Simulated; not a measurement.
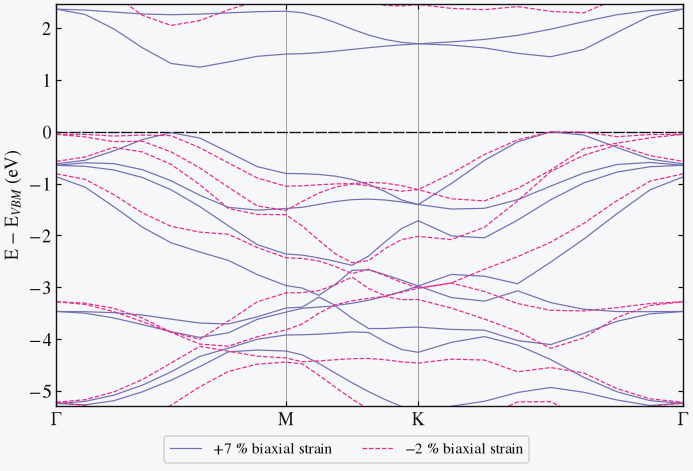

Band structures of NiO₂ (slab), 3 atoms in the cell, in two conditions, on a common k axis. Each is counted from its own valence-band top. Computed with an electronic-structure code: DFT PBE+U+D3(BJ), scalar-relativistic, plane waves, PAW, Ueff = 6.2 eV on Ni d, no spin polarisation.

What does the change do to the gap?

With +7 % biaxial strain the gap along the path is 1.25 eV, indirect; with −2 % biaxial strain the gap along the path is 2.05 eV, indirect. The change is 0.81 eV from the first to the second.

The top valence band spans 1.4 eV in the first set and 1.1 eV in the second.

Run times: of two timed runs behind this (PBE+U+D3(BJ) relaxation), the shorter took 25 s of wall time and the longer 36 s, on 2 threads of Intel Xeon Platinum 8488C (Sapphire Rapids). Shared hosts; development build.
